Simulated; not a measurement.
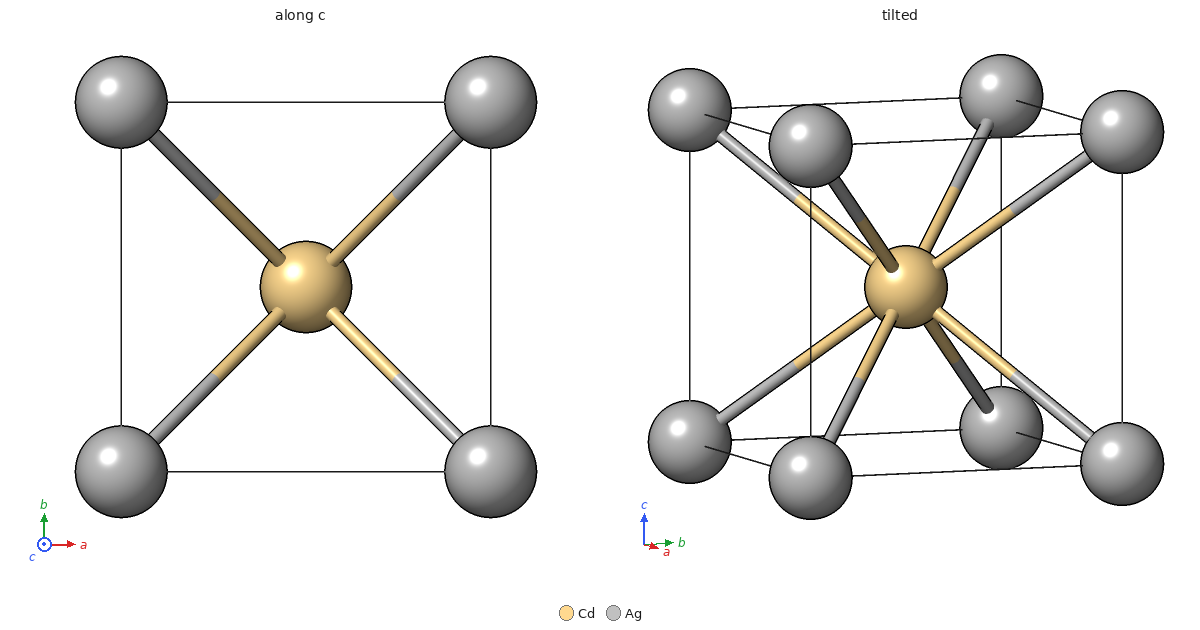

The crystal in a ball-and-stick representation, seen along the c axis and slightly off an axis. One conventional unit cell is framed, with atoms on its boundary repeated.

CdAg, space group Pm-3m (No. 221), a = 3.11 Å, b = 3.11 Å, c = 3.11 Å, α = 90.00°, β = 90.00°, γ = 90.00°.

Run with DFT PBEsol, scalar-relativistic, plane waves, PAW and these settings: plane waves to 420 eV, a 16×16×16 sampling of the Brillouin zone, Gaussian smearing of 0.1 eV, no spin polarisation.

Metal or not?

Answer. No gap: in this calculation bands cross the Fermi level.

Which way would the volume go on relaxing?

Answer. The computed pressure is 29.9 GPa (compressed: it would expand).

The structure comes from a structure as deposited in the Crystallography Open Database. Later steps of the study changed the cell or its atoms. It was run through an electronic-structure code as a DFT input.

At this level of theory the run's own cell isn't at rest (compressed, at 30 GPa), so its distances can differ from those at equilibrium, the more so the softer the solid.

Time and hardware: the PBEsol single point behind this (2 atoms in its input) needed 5.9 s (wall time) on one thread of Arm Neoverse V2, with a peak memory of 0.37 GiB. The host was shared, so the time is rough. The program was a development build.
